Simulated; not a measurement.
# Single-point calculation of HfO₂

- system: HfO₂ (P4₂/nmc, 6 atoms in the cell)
- method: DFT, PBE, plane waves, PAW, spin-polarised

The structure derives from a Materials Project entry. Some settings of this run were made unusual or wrong on purpose. Figures and captions count atoms from 1; the log counts them from 0 in places.

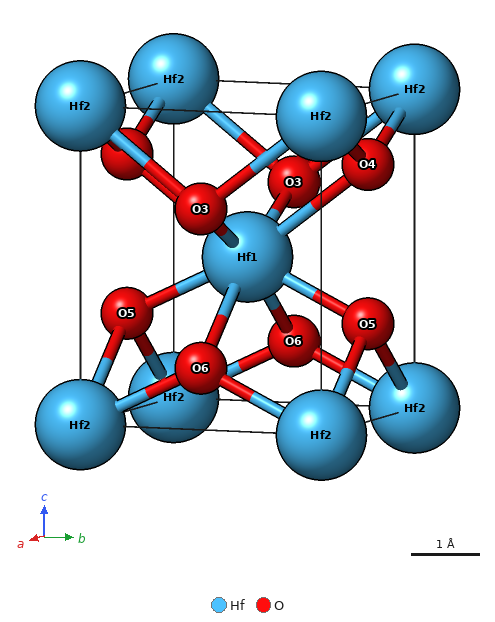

*The structure (ball-and-stick view of the cell of the calculation, seen slightly off an axis; atoms are numbered from 1 in the order of the input).*

The input
```yaml
crystal:
  lattice:
    - [3.8049463104, 0.0, 0.0]
    - [0.0, 3.8049463104, 0.0]
    - [0.0, 0.0, 4.7234479085]
  atoms:
    - { symbol: Hf, position: [0.5, 0.5, 0.5] }
    - { symbol: Hf, position: [0.0, 0.0, 0.0] }
    - { symbol: O, position: [0.0, 0.5, 0.6932520948] }
    - { symbol: O, position: [0.5, 0.0, 0.8067479052] }
    - { symbol: O, position: [0.5, 0.0, 0.3067479052] }
    - { symbol: O, position: [0.0, 0.5, 0.1932520948] }
basis:
  ecutwfc: 420
kpoints:
  mp_grid: { grid: [8, 8, 6] }
hamiltonian:
  xc: pbe
scf:
  occupations: { method: gaussian, width: 0.05 }
  max_iter: 80
output:
  forces: true
  eigenvalues: true
  stress: true
magnetization:
  spin_polarized: true
  initial_magnetization: 15
```

Machine: 1 thread of Arm Neoverse V2, 24 GiB of memory available, shared host.

Launch command:
```bash
dft run input.yaml --threads 1 --pin off --max-ram 2560MiB --backend cpu --events-out ev --progress --plain --runs-dir out
```

Log
```
Warning: where an SCF of this run starts from atoms to list the orders of its open shells, Hf (sites 0, 1, from 0) starts with 2.00 μB on its 5d shell, in the place of the 2.50 μB that the deck gives it: its open shells can hold no more by Hund's first rule. To start from spheres of the given moment, type scf.initial_density.shell_occupations: []
Warning: where an SCF of this run starts from atoms to list the orders of its open shells, O (sites 2, 3, 4, 5, from 0) starts with 2.00 μB on its 2p shell, in the place of the 2.50 μB that the deck gives it: its open shells can hold no more by Hund's first rule. To start from spheres of the given moment, type scf.initial_density.shell_occupations: []
Engine: dft, aarch64-unknown-linux-gnu
Pseudopotentials: kind: paw
Pseudopotential: Hf, paw, valence charge 26, recommended cutoff 420 eV (normal), Hf.paw
Pseudopotential: O, paw, valence charge 6, recommended cutoff 420 eV (normal), O.paw
Functional definition: PBE
  parameter kappa = 0.804
  parameter beta = 0.06672455060314922
  exchange = pbe_x(kappa = kappa, mu = beta*pi^2/3)
  correlation = pbe_c(beta = beta)
Crystal: 6 atoms, lattice volume = 68.384 Å³
Basis set: ecut = 420 eV, 1327 PW (Γ), exchange–correlation on 54×54×64 points (8 copies of the dense FFT grid, shifted against one another)
Bands: 55, of which v1, the nominal top of the filled ones, is band 38 counted from 1 (37 counted from 0)
Symmetry: 16 space group operations
Space group: P42/nmc (ITA 137), of the structure as read, at distance tolerance 4.1e-5 Å
Magnetic group: BNS 137.507 (UNI 1167), of the structure as read, at distance tolerance 4.1e-5 Å
k-points: 60 of 384
Non-local potential: Hf, projectors of the file, l = 0: 3, l = 1: 2, l = 2: 2, l = 3: 3
Non-local potential: O, projectors of the file, l = 0: 2, l = 1: 2, l = 2: 1
PAW form: soft (Blöchl's): semilocal exchange-correlation on the pseudo side does not see the compensation charge
PAW one-centre angular grid: Hf, 590 points (default); XC on 64 Gauss nodes
PAW one-centre angular grid: O, 110 points (default); XC on 64 Gauss nodes
Initial density: superposition of atomic densities (chi_scale 0.1, normalization cell, long waves kept (reshape's long-wave potential 0.00 eV rms))
Starting moments: Σ|m| = 15 μB on 6 of 6 sites
Initial wavefunctions: pseudopotential atomic-orbital guess
Functional: x = pbe(κ = 0.804, μ = 0.2195149727645171), c = pbe(β = 0.06672455060314922)
SCF iter   1: F=—  HF=-33669.411049 eV  |F-HF|=—  |Δ(HF+E_count)|=         —  Δρ=1.44e-1 (↑1.44e-1 ↓9.96e-2)  dr2=4.72e1  dr2_m=1.53e0  M=15.000 μB ∫|m|=15.000 μB  β_m=0.30  ethr=3.10e-3  ⟨swp⟩=6.0  Hψ=22308  notcnv=0  defer=5
Mixer restart at iter 1: flushing history
preconditioner: auto → Kerker (q_TF=auto, 2.777 Å⁻¹)  [metal: Δε(μ)=0.009 eV  Ē_g=19.459 eV  σ=0.050 eV  W_gap=0.10  n_scr=28 (ndim 8)  ℏωp=34.8 eV  f_vac=0.001  D(μ)=4.57/eV (n_scr^D=40)]
spin=Collinear: Kerker preconditioning applied to the charge; magnetization (m = ρ↑ − ρ↓) channel mixes plain (no charge-response kernel on spin).
SCF iter   2: F=—  HF=-33715.314070 eV  |F-HF|=—  |Δ(HF+E_count)|=         —  Δρ=1.68e-1 (↑1.68e-1 ↓1.68e-1)  dr2=1.69e0  dr2_m=1.73e1  M=0.015 μB ∫|m|=0.584 μB  β_m=0.30  ethr=3.10e-3  ⟨swp⟩=3.0  Hψ=14409  notcnv=0  defer=547
Mixer restart at iter 2: flushing history
preconditioner: auto → Resta (q_TF=auto, 2.777 Å⁻¹)  ε∞=4.2  [insulator: Δε(μ)=0.284 eV  Ē_g=21.340 eV  σ=0.050 eV  W_gap=0.80  n_scr=28 (ndim 8)  ℏωp=38.1 eV  f_vac=0.000  D(μ)=0.36/eV (n_scr^D=0)  ε∞_Penn≈4.2]
spin=Collinear: Resta preconditioning applied to the charge; magnetization (m = ρ↑ − ρ↓) channel mixes plain (no charge-response kernel on spin).
SCF iter   3: F=—  HF=-33716.085315 eV  |F-HF|=—  |Δ(HF+E_count)|=   7.71e-1  Δρ=1.25e-1 (↑1.10e-1 ↓1.25e-1)  dr2=9.54e-1  dr2_m=8.46e0  M=0.000 μB ∫|m|=0.412 μB  β_m=0.64  ethr=2.22e-3  ⟨swp⟩=1.9  Hψ=8082  notcnv=0  defer=678
SCF iter   4: F=—  HF=-33721.636646 eV  |F-HF|=—  |Δ(HF+E_count)|=    5.55e0  Δρ=1.37e-2 (↑1.24e-2 ↓1.37e-2)  dr2=3.92e-1  dr2_m=3.30e-2  M=0.000 μB ∫|m|=0.053 μB  β_m=0.74  ethr=1.26e-3  ⟨swp⟩=2.6  Hψ=13046  notcnv=0  defer=684
SCF iter   5: F=—  HF=-33721.764605 eV  |F-HF|=—  |Δ(HF+E_count)|=   1.28e-1  Δρ=5.25e-3 (↑5.25e-3 ↓4.19e-3)  dr2=5.46e-2  dr2_m=3.05e-4  M=0.000 μB ∫|m|=0.013 μB  β_m=0.78  ethr=5.16e-4  ⟨swp⟩=2.4  Hψ=12253  notcnv=0  defer=710
SCF iter   6: F=—  HF=-33721.752675 eV  |F-HF|=—  |Δ(HF+E_count)|=   1.19e-2  Δρ=1.86e-3 (↑1.86e-3 ↓1.75e-3)  dr2=1.04e-2  dr2_m=1.44e-5  M=0.000 μB ∫|m|=0.003 μB  β_m=0.67  ethr=7.19e-5  ⟨swp⟩=2.4  Hψ=12855  notcnv=0  defer=710
SCF iter   7: F=—  HF=-33721.742300 eV  |F-HF|=—  |Δ(HF+E_count)|=   1.04e-2  Δρ=9.71e-4 (↑8.30e-4 ↓9.71e-4)  dr2=1.91e-3  dr2_m=5.92e-6  M=0.000 μB ∫|m|=0.001 μB  β_m=0.84  ethr=1.37e-5  ⟨swp⟩=2.0  Hψ=12494  notcnv=0  defer=710
SCF iter   8: F=—  HF=-33721.745615 eV  |F-HF|=—  |Δ(HF+E_count)|=   3.31e-3  Δρ=2.57e-4 (↑2.54e-4 ↓2.57e-4)  dr2=2.13e-4  dr2_m=1.01e-6  M=0.000 μB ∫|m|=0.000 μB  β_m=0.92  ethr=2.51e-6  ⟨swp⟩=2.0  Hψ=12132  notcnv=0  defer=710
SCF iter   9: F=—  HF=-33721.745853 eV  |F-HF|=—  |Δ(HF+E_count)|=   2.38e-4  Δρ=8.00e-5 (↑7.20e-5 ↓8.00e-5)  dr2=2.37e-5  dr2_m=5.19e-8  M=0.000 μB ∫|m|=0.000 μB  β_m=0.96  ethr=2.81e-7  ⟨swp⟩=2.0  Hψ=11160  notcnv=0  defer=710
SCF iter  10: F=—  HF=-33721.745826 eV  |F-HF|=—  |Δ(HF+E_count)|=   2.72e-5  Δρ=2.35e-5 (↑2.35e-5 ↓2.10e-5)  dr2=1.31e-6  dr2_m=5.35e-9  M=0.000 μB ∫|m|=0.000 μB  β_m=0.98  ethr=3.12e-8  ⟨swp⟩=2.0  Hψ=10719  notcnv=0  defer=710
SCF iter  11: F=—  HF=-33721.745827 eV  |F-HF|=—  |Δ(HF+E_count)|=   1.33e-6  Δρ=9.07e-6 (↑9.07e-6 ↓8.06e-6)  dr2=2.28e-7  dr2_m=2.26e-10  M=0.000 μB ∫|m|=0.000 μB  β_m=0.99  ethr=1.73e-9  ⟨swp⟩=2.0  Hψ=9782  notcnv=0  defer=710
SCF iter  12: F=—  HF=-33721.745827 eV  |F-HF|=—  |Δ(HF+E_count)|=   5.77e-8  Δρ=6.53e-7 (↑4.92e-7 ↓6.53e-7)  dr2=6.00e-10  dr2_m=1.93e-11  M=0.000 μB ∫|m|=0.000 μB  β_m=0.99  ethr=3.00e-10  ⟨swp⟩=2.0  Hψ=10203  notcnv=0  defer=710
SCF iter  13: F=-33721.745827 eV  HF=-33721.745827 eV  |F-HF|=1.16e-10  |Δ(HF+E_count)|=   1.75e-9  Δρ=2.88e-7 (↑2.50e-7 ↓2.88e-7)  dr2=1.90e-10  dr2_m=3.10e-13  M=0.000 μB ∫|m|=0.000 μB  ethr=1.00e-12  ⟨swp⟩=7.4  Hψ=26418  notcnv=0
SCF 1 converged in 13 iterations: F = -33721.745827 eV  dr2 = 1.90e-10
  greatest PAW one-centre occupation: 0.999 electrons in one spin orbital (limit 2), on the Hf atom at site 1 (counted from 0), in its partial waves of l = 0
```

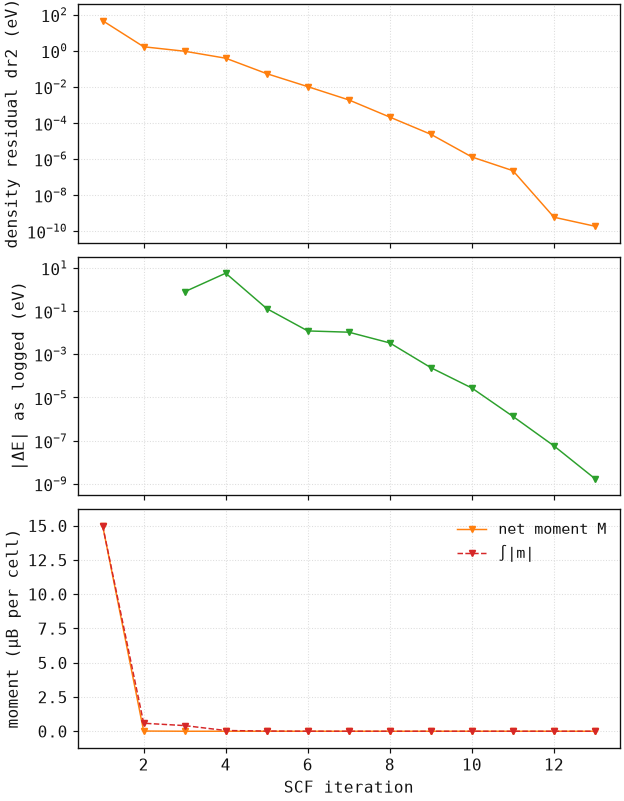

*Convergence of the self-consistent field: density residual dr2, size of the energy change and magnetic moment against the SCF iteration.*

The residual falls at every step. The net moment goes from 15.0 to 0.0 μB per cell, and ∫|m| falls to zero.

```
WARN: the starting moments were not kept: the SCF closed with an absolute magnetisation of 4.8e-7 μB, where they sum to 15 μB in size (6 sites). That is at most 0.1 of that sum. Measured as dr2_m measures the in/out step, that magnetisation stands 4.1e-14 eV from none, at or under the dr2_threshold of 1.0e-7 eV: it is no larger than a step whose dr2_m would equal this threshold. The system may hold no moment; this SCF shows only that its start led to no more than that. To try another start: raise the starting moments (crystal.atoms[].spin, magnetization.per_species, magnetization.initial_magnetization, or on a non-collinear deck that types none of these the spinor_matrix: blocks that start its atoms; where the total moment is fixed, keep their sum and leave initial_magnetization as it is; typed ones take the place of any that the run laid by itself, positive ones on a crystal's lanthanoids without a Hubbard term where scf.initial_density.shell_occupations: [] is typed) or, if the notice of its spin-set hold's release reads "site moments contracting" or "site moments show no strong build", lengthen the hold (scf.mixing.spin_hold: { on: { confirm: 4 } }). Each may lead to a state that holds a moment. A second SCF, from the converged charge density, with the starting moments and any scf.initial_density.shell_occupations laid on it anew, would have followed, and was not run: the deck does not ask for one (magnetization.retry_lost_moments is false, the default). To let it run, set magnetization.retry_lost_moments: true and run the deck again, where that key's refused combinations let it; where memory then withholds it, that run's warning says so.
SCF converged after 13 iterations
Magnetization: 0.0000 μB (38.0000 up, 38.0000 down)
Absolute magnetization: 0.0000 μB (∫|ρ↑−ρ↓|, with the PAW one-centre terms)
Spin contamination: 0.0000 ħ² per cell (⟨S²⟩ above its minimum at these occupations)
Per-site moments (μB) at R_I (Å): [(2.376920195010676e-8, 0.8704275410131035), (2.376920199041126e-8, 0.8704275410131035), (-5.4353551630809216e-8, 0.8704275410131035), (-5.435355177376977e-8, 0.8704275410131035), (-5.4353551507851624e-8, 0.8704275410131035), (-5.4353551541551895e-8, 0.8704275410131035)]
Free energy (F): -33721.745827 eV
Harris-Foulkes:  -33721.745827 eV  (|F-HF|=1.16e-10)
Internal energy: -33721.745827 eV  (E = F + TS)
E sigma→0 (E₀):  -33721.745827 eV
Fermi energy:    17.008494 eV
--- Per-component energies (eV) ---
  E_band       = 32.539074
  E_kinetic    = 1539.248633
  E_local      = -11764.979850  (includes V_loc(G=0)·N_el)
  E_nonlocal   = -2294.891405
  E_hartree    = 5374.607918
  E_xc         = -894.094390
  E_vxc        = -907.735041  (∫ρ·V_xc dr)
  E_paw        = -14484.572286  (= ΣΔE_a)
  E_vpaw       = 2711.671907  (= ΣTr[D̂ρ^β])
  E_aug_tail   = 0.009937  (compensation charges beyond the density's cutoff)
  E_ewald      = -11197.074385
  E_smearing   = -0.000000  (= −TS)
  E_closure    = 0.000000  (closes the sum)
  Σ components = -33721.745827   (vs F -33721.745827, Δ=0.00e0)
--- Forces (eV/Å), atoms counted from 1 ---
  atom   1  Hf     0.00000000     0.00000000     0.00000000
  atom   2  Hf     0.00000000     0.00000000     0.00000000
  atom   3  O      0.00000000     0.00000000     0.25766790
  atom   4  O      0.00000000     0.00000000    -0.25766790
  atom   5  O      0.00000000     0.00000000    -0.25766790
  atom   6  O      0.00000000     0.00000000     0.25766790
  max |Σ_I F_I| component: 0.00e0 eV/Å
--- Stress (GPa, compression-positive) ---
      -21.822103       0.000000       0.000000
        0.000000     -21.822103       0.000000
        0.000000       0.000000      36.208691
  P = ⅓ Tr σ = -2.4785 GPa (-24.785 kbar)
--- Band table (eV; the first three rows and the last of 120) ---
  k-point 0 ↑: bands = ["-46.0733", "-46.0559", "-15.0303", "-14.7209", "-14.7209", "-14.7102", "-14.5880", "-14.5880", "-3.4240", "-2.3041", "-1.1586", "-0.8647", "4.0225", "4.0241", "4.0241", "4.0364", "4.0364", "4.0455", "4.0746", "4.0773", "4.0821", "4.0832", "4.0832", "4.0843", "4.0843", "4.2223", "9.3034", "9.9042", "10.3872", "10.3872", "11.7153", "11.7153", "13.1119", "13.1119", "13.9340", "13.9340", "15.2470", "15.7808", "18.2266", "18.6964", "19.0458", "20.3796", "22.1422", "22.8260", "23.0575", "23.0575", "24.1688", "24.1688", "24.8489", "27.6476", "28.7730", "29.3734", "29.3734", "29.5292", "29.6590"]
  k-point 1 ↑: bands = ["-46.0721", "-46.0571", "-15.0115", "-14.7345", "-14.7120", "-14.7120", "-14.5969", "-14.5969", "-3.2960", "-2.2213", "-1.3542", "-0.9707", "4.0232", "4.0257", "4.0257", "4.0367", "4.0367", "4.0476", "4.0716", "4.0751", "4.0803", "4.0805", "4.0805", "4.0854", "4.0854", "4.2049", "9.6435", "10.2556", "10.4169", "10.4169", "11.5056", "11.5056", "13.2904", "13.2904", "13.9856", "13.9856", "14.7452", "15.2264", "18.3404", "18.9201", "19.2130", "20.1903", "22.2706", "23.0956", "23.0956", "23.1368", "24.0605", "24.0605", "24.7990", "25.8723", "28.6689", "28.9464", "29.5301", "29.5301", "31.0475"]
  k-point 2 ↑: bands = ["-46.0689", "-46.0602", "-14.9581", "-14.7985", "-14.6877", "-14.6877", "-14.6212", "-14.6212", "-2.9357", "-1.9860", "-1.8326", "-1.2636", "4.0266", "4.0293", "4.0293", "4.0371", "4.0371", "4.0513", "4.0532", "4.0691", "4.0769", "4.0769", "4.0854", "4.0854", "4.0976", "4.1660", "10.5191", "10.5191", "10.5868", "11.1253", "11.1253", "11.2080", "13.4657", "13.5649", "13.5649", "13.9816", "14.0905", "14.0905", "18.6674", "19.4960", "19.7013", "19.7194", "22.3039", "23.2164", "23.2164", "23.7579", "23.8009", "23.8009", "23.8255", "24.6301", "28.1660", "28.3895", "29.9304", "29.9304", "30.8583"]
  k-point 59 ↓: bands = ["-46.0602", "-46.0602", "-14.8301", "-14.8301", "-14.8301", "-14.8301", "-14.8211", "-14.8211", "-1.5117", "-1.5117", "-1.5117", "-1.5117", "4.0106", "4.0106", "4.0284", "4.0284", "4.0322", "4.0322", "4.0322", "4.0322", "4.0473", "4.0473", "4.1083", "4.1083", "4.1083", "4.1083", "10.2541", "10.2541", "10.3676", "10.3676", "12.4301", "12.4301", "13.1105", "13.1105", "13.1105", "13.1105", "14.0367", "14.0367", "19.6122", "19.6122", "20.8676", "20.8676", "20.8676", "20.8676", "21.0272", "21.0272", "23.7791", "23.7791", "26.6080", "26.6080", "28.0977", "28.0977", "30.4324", "30.4324", "30.4324"]
```

What the run reported

| quantity | value |
| --- | --- |
| outcome | converged |
| space group (tolerance 0.01 Å) | P4₂/nmc (137) |
| electrons treated | 76 |
| free energy | −33721.7458 eV |
| Fermi energy | 17.008 eV |
| gap on the k-point mesh | 2.44 eV |
| net moment of the cell | 0.00 μB |
| integrated absolute moment | 0.00 μB |
| pressure | −2.48 GPa |
| largest force (length of the vector) | 0.258 eV/Å |
| wall time | 33 s |
| peak memory | 0.56 GiB |

Notes

A setting was made wrong on purpose: a spin that needn't suit the system (`magnetization`). It hardly changed the energy here: the run converged to that of the sound run within 1 meV per atom. Warnings of the run: starting moments were lost or changed.
